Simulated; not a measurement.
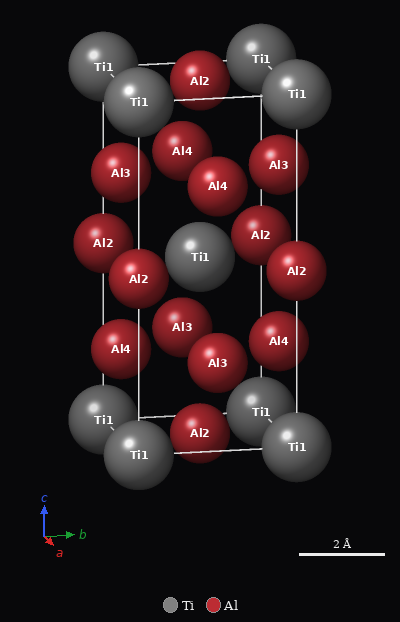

The structure (spheres-only view of the cell 2 times as large as that of the calculation, set on its symmetry axes, seen slightly off an axis; atoms are numbered from 1 in the order of the input).

**TiAl₃: a changed input and its effect**

System: TiAl₃ (4 atoms in the cell).
Method of the first run: DFT PBE, scalar-relativistic, plane waves, PAW, no spin polarisation.

The structure derives from a Materials Project entry. Text and figures count atoms from 1; the logs count them from 0 in places.

### Input, the first run
```yaml
crystal:
  lattice:
    - [-1.9111067713, 1.9111067713, 4.2806687947]
    - [1.9111067713, -1.9111067713, 4.2806687947]
    - [1.9111067713, 1.9111067713, -4.2806687947]
  atoms:
    - { symbol: Ti, position: [0.0, 0.0, 0.0] }
    - { symbol: Al, position: [0.5, 0.5, 0.0] }
    - { symbol: Al, position: [0.75, 0.25, 0.5] }
    - { symbol: Al, position: [0.25, 0.75, 0.5] }
basis:
  ecutwfc: 420
kpoints:
  mp_grid: { grid: [16, 16, 16] }
hamiltonian:
  xc: pbe
scf:
  occupations: { method: gaussian, width: 0.1 }
output:
  forces: true
  stress: true
  eigenvalues: true
  populations: true
```

Launched with:
```bash
dft run input.yaml --threads 1 --pin off --max-ram 2560MiB --backend cpu --events-out ev --progress --plain --runs-dir out
```

Hardware: 1 thread of Arm Neoverse V1, 24 GiB of memory available, shared host.

### Output, shortened to warnings, some set-up lines, iterations and results (the first run)
```
Basis set: ecut = 420 eV, 1203 PW (Γ), exchange–correlation on 72×72×72 points (8 copies of the dense FFT grid, shifted against one another)
Symmetry: 16 space group operations
k-points: 349 of 4096
Initial density: superposition of atomic densities (neutral atoms: chi_scale 0, normalization atom), corrected by the library's trained network
[...]
SCF iter   1: F=—  HF=-4113.759594 eV  |F-HF|=—  |Δ(HF+E_count)|=         —  Δρ=3.19e-3  dr2=9.19e-3  ethr=1.77e-3  ⟨swp⟩=5.4  Hψ=30141  notcnv=0
SCF iter   2: F=—  HF=-4113.758405 eV  |F-HF|=—  |Δ(HF+E_count)|=   1.19e-3  Δρ=1.57e-3  dr2=2.14e-3  ethr=4.38e-5  ⟨swp⟩=1.0  Hψ=8027  notcnv=0
SCF iter   3: F=—  HF=-4113.758133 eV  |F-HF|=—  |Δ(HF+E_count)|=   2.72e-4  Δρ=2.96e-4  dr2=6.16e-5  ethr=1.02e-5  ⟨swp⟩=2.0  Hψ=6125  notcnv=0
SCF iter   4: F=—  HF=-4113.758135 eV  |F-HF|=—  |Δ(HF+E_count)|=   2.46e-6  Δρ=3.85e-5  dr2=1.16e-6  ethr=2.93e-7  ⟨swp⟩=2.5  Hψ=7319  notcnv=0
SCF iter   5: F=-4113.758135 eV  HF=-4113.758135 eV  |F-HF|=4.85e-9  |Δ(HF+E_count)|=   1.92e-7  Δρ=8.46e-6  dr2=3.36e-8  ethr=5.50e-9  ⟨swp⟩=2.4  Hψ=7448  notcnv=0
SCF iter   6: F=-4113.758135 eV  HF=-4113.758135 eV  |F-HF|=8.66e-10  |Δ(HF+E_count)|=   1.02e-9  Δρ=1.55e-6  dr2=1.78e-9  ethr=1.60e-10  ⟨swp⟩=2.6  Hψ=17311  notcnv=0
SCF 1 converged in 6 iterations: F = -4113.758135 eV  dr2 = 1.78e-9
SCF converged after 6 iterations
Free energy (F): -4113.758135 eV
Harris-Foulkes:  -4113.758135 eV  (|F-HF|=8.66e-10)
Internal energy: -4113.749506 eV  (E = F + TS)
E sigma→0 (E₀):  -4113.753820 eV
Entropy (-TS):   -0.008629 eV (-2.157 meV/atom)
Fermi energy:    9.712349 eV
--- Per-component energies (eV) ---
  E_band       = -149.955447
  E_kinetic    = 344.416433
  E_local      = -1187.458958  (includes V_loc(G=0)·N_el)
  E_nonlocal   = 40.367538
  E_hartree    = 523.522190
  E_xc         = -218.404121
  E_vxc        = -211.108896  (∫ρ·V_xc dr)
  E_paw        = -2450.801945  (= ΣΔE_a)
  E_vpaw       = -183.214710  (= ΣTr[D̂ρ^β])
  E_aug_tail   = 0.000113  (compensation charges beyond the density's cutoff)
  E_ewald      = -1165.390755
  E_smearing   = -0.008629  (= −TS)
  E_closure    = -0.000000  (closes the sum)
  Σ components = -4113.758135   (vs F -4113.758135, Δ=0.00e0)
--- Forces (eV/Å), atoms counted from 1 ---
  atom   1  Ti    -0.00000000     0.00000000     0.00000000
  atom   2  Al     0.00000000    -0.00000000    -0.00000000
  atom   3  Al     0.00000000    -0.00000000     0.00000000
  atom   4  Al     0.00000000    -0.00000000     0.00000000
  max |Σ_I F_I| component: 1.04e-17 eV/Å
--- Stress (GPa, compression-positive) ---
        2.067794       0.000000       0.000000
        0.000000       2.067794       0.000000
        0.000000       0.000000       2.153655
  P = ⅓ Tr σ = 2.0964 GPa (20.964 kbar)
--- Löwdin populations: 4 sites ---
  site symbol       q [e]
     0     Ti     11.5196
     1     Al      3.0844
     2     Al      3.1241
     3     Al      3.1241
  spilling = 0.007035 (of n_electrons = 21.000000)
```

For the second run the input was changed thus:
```diff
-    - [-1.9111067713, 1.9111067713, 4.2806687947]
-    - [1.9111067713, -1.9111067713, 4.2806687947]
-    - [1.9111067713, 1.9111067713, -4.2806687947]
+    - [-1.9591330948, 1.9591330948, 4.401572228]
+    - [1.9591330948, -1.9591330948, 4.401572228]
+    - [1.9591330948, 1.9591330948, -4.401572228]
+  mixing: { preconditioner: resta }
-  populations: true
```

What does this change do to the results?

With the same functional and potentials, the second run lies 15.3 meV per atom higher. The pressure goes from 2.10 to −5.47 GPa. The volume per atom goes from 15.63 to 16.89 Å³. The number of SCF iterations is the same. The plane waves at Γ go from 1203 to 1347.

### Output, shortened to warnings, some set-up lines, iterations and results (the second run)
```
Basis set: ecut = 420 eV, 1347 PW (Γ), exchange–correlation on 72×72×72 points (8 copies of the dense FFT grid, shifted against one another)
Symmetry: 16 space group operations
k-points: 349 of 4096
Initial density: superposition of atomic densities (neutral atoms: chi_scale 0, normalization atom), corrected by the library's trained network
[...]
SCF iter   1: F=—  HF=-4113.699031 eV  |F-HF|=—  |Δ(HF+E_count)|=         —  Δρ=3.83e-3  dr2=1.42e-2  ethr=1.77e-3  ⟨swp⟩=5.5  Hψ=30159  notcnv=0
SCF iter   2: F=—  HF=-4113.705859 eV  |F-HF|=—  |Δ(HF+E_count)|=   6.83e-3  Δρ=7.40e-3  dr2=6.54e-2  ethr=6.74e-5  ⟨swp⟩=2.8  Hψ=13006  notcnv=0  defer=45
SCF iter   3: F=—  HF=-4113.697207 eV  |F-HF|=—  |Δ(HF+E_count)|=   8.65e-3  Δρ=1.35e-3  dr2=1.57e-3  ethr=6.74e-5  ⟨swp⟩=2.7  Hψ=9853  notcnv=0  defer=45
SCF iter   4: F=—  HF=-4113.697124 eV  |F-HF|=—  |Δ(HF+E_count)|=   8.36e-5  Δρ=2.98e-4  dr2=4.44e-5  ethr=7.46e-6  ⟨swp⟩=2.0  Hψ=6119  notcnv=0  defer=45
SCF iter   5: F=—  HF=-4113.697135 eV  |F-HF|=—  |Δ(HF+E_count)|=   1.09e-5  Δρ=6.80e-5  dr2=2.14e-6  ethr=2.12e-7  ⟨swp⟩=2.0  Hψ=7126  notcnv=0  defer=8
SCF iter   6: F=-4113.697135 eV  HF=-4113.697135 eV  |F-HF|=6.02e-8  |Δ(HF+E_count)|=   1.74e-7  Δρ=9.95e-6  dr2=8.28e-8  ethr=4.76e-10  ⟨swp⟩=3.4  Hψ=19297  notcnv=0
SCF 1 converged in 6 iterations: F = -4113.697135 eV  dr2 = 8.28e-8
SCF converged after 6 iterations
Free energy (F): -4113.697135 eV
Harris-Foulkes:  -4113.697135 eV  (|F-HF|=6.02e-8)
Internal energy: -4113.687957 eV  (E = F + TS)
E sigma→0 (E₀):  -4113.692546 eV
Entropy (-TS):   -0.009178 eV (-2.295 meV/atom)
Fermi energy:    8.842879 eV
--- Per-component energies (eV) ---
  E_band       = -168.196997
  E_kinetic    = 338.968266
  E_local      = -1224.819566  (includes V_loc(G=0)·N_el)
  E_nonlocal   = 39.626673
  E_hartree    = 534.296678
  E_xc         = -216.158573
  E_vxc        = -208.158539  (∫ρ·V_xc dr)
  E_paw        = -2450.085496  (= ΣΔE_a)
  E_vpaw       = -182.418352  (= ΣTr[D̂ρ^β])
  E_aug_tail   = 0.000116  (compensation charges beyond the density's cutoff)
  E_ewald      = -1135.516054
  E_smearing   = -0.009178  (= −TS)
  E_closure    = -0.000000  (closes the sum)
  Σ components = -4113.697135   (vs F -4113.697135, Δ=0.00e0)
--- Forces (eV/Å), atoms counted from 1 ---
  atom   1  Ti     0.00000000     0.00000000    -0.00000000
  atom   2  Al     0.00000000     0.00000000     0.00000000
  atom   3  Al    -0.00000000     0.00000000     0.00000000
  atom   4  Al     0.00000000     0.00000000     0.00000000
  max |Σ_I F_I| component: 6.94e-18 eV/Å
--- Stress (GPa, compression-positive) ---
       -5.468612       0.000000       0.000000
        0.000000      -5.468612       0.000000
        0.000000      -0.000000      -5.467595
  P = ⅓ Tr σ = -5.4683 GPa (-54.683 kbar)
```

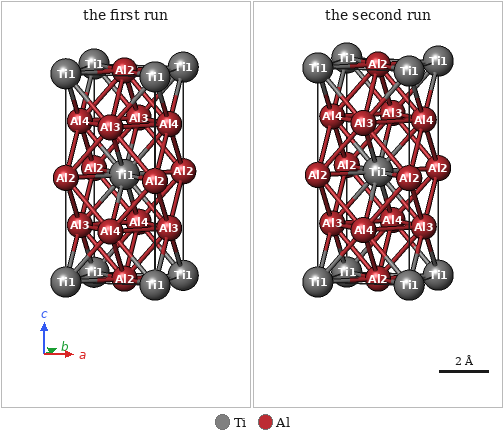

The two input geometries at one scale (ball-and-stick view of the cell 2 times as large as that of the calculation, set on its symmetry axes, seen slightly off an axis). The atoms keep their places relative to the cell (all moves are under 0.005 Å). The drawn cell changes as follows: a = b 3.822 → 3.918 Å (+2.5 %), c 8.561 → 8.803 Å (+2.8 %); the volume changes by +8.1 %. Among the contacts that change: Ti1–Al3 2.869 → 2.946 Å, Al2–Al3 2.869 → 2.946 Å, Ti1–Al2 2.703 → 2.771 Å, Al3–Al4 2.703 → 2.771 Å.

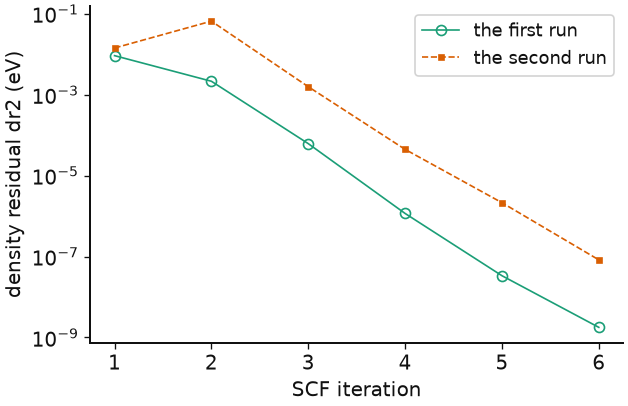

Convergence of the two runs: density residual dr2 against the SCF iteration. The first run takes 6 iterations in all, and the second run takes 6.

### The two runs side by side

```tsv
quantity	the first run	the second run
outcome	converged	converged
free energy per atom (eV)	−1028.4395	−1028.4243
energy per atom, smearing taken to zero (eV)	−1028.4385	−1028.4231
gap on the mesh (eV)	0.00	0.00
pressure (GPa)	2.10	−5.47
volume per atom (Å³)	15.63	16.89
largest force (eV/Å)	0.000	0.000
SCF iterations	6	6
irreducible k-points	349	349
plane waves at Γ	1203	1347
wall time (shared host)	22 s	21 s
```

For the second run: The cell is under a tension of 5.5 GPa at this level, so it is not at its volume of zero pressure.
